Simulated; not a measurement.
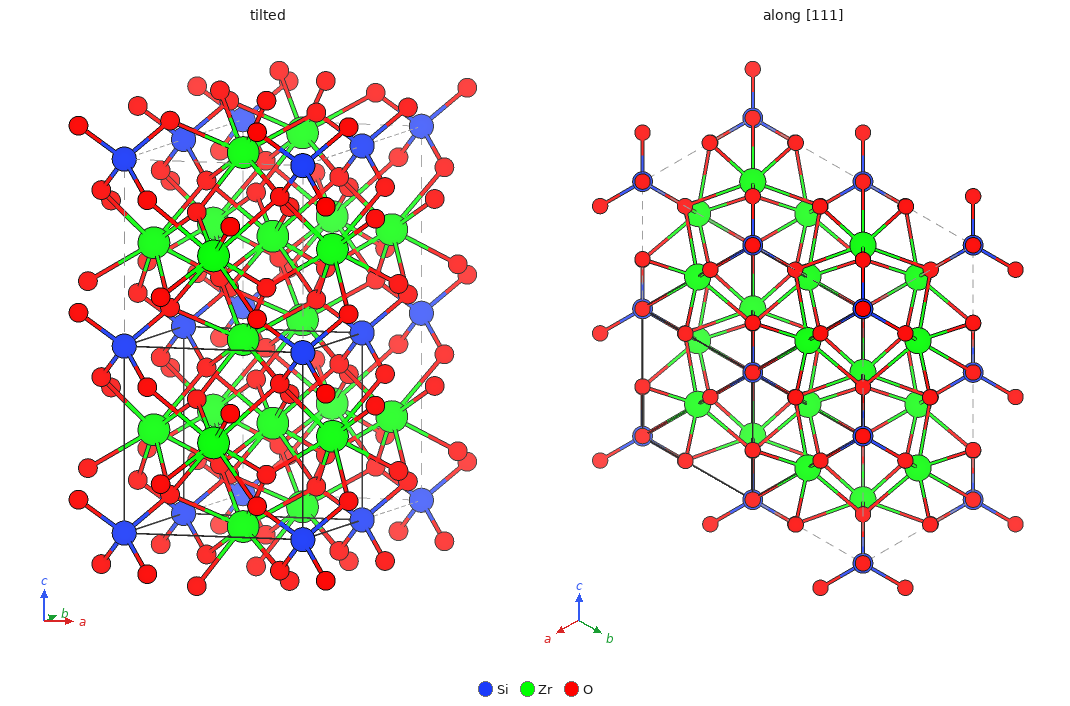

Ball-and-stick drawing of the structure, looking slightly off an axis and along [111]. The solid frame is a single conventional unit cell within a 1×2×2 block. Some neighbours outside the box are added.

Explain the picture.

The solid is Zr$_{3}$SiO$_{8}$. The structure has P-43m (No. 215) symmetry and a primitive cubic lattice. Cell content 3 Zr, 1 Si, 8 O; Z = 1. Each Si atom is coordinated by four O in a tetrahedral arrangement. Each Zr has eight O. O takes two kinds of site: 4e with three Zr in a trigonal planar arrangement; 4e with three Zr and one Si in a distorted tetrahedral arrangement. Some metal-metal contacts may not be counted. The bonds build a three-dimensional framework.

The model was built from a structure listed in the Materials Project, with elements exchanged, so it need not be a known form of the compound. The picture shows the end point of a geometry optimisation with DFT PBE, scalar-relativistic, plane waves, PAW.

The PBE cell relaxation behind this (12 atoms in its input) took 2 min of wall time on 2 threads of Intel Xeon Platinum 8375C (Ice Lake), with a peak memory of 0.58 GiB. The host was shared, so the time is rough. The program was a development build.
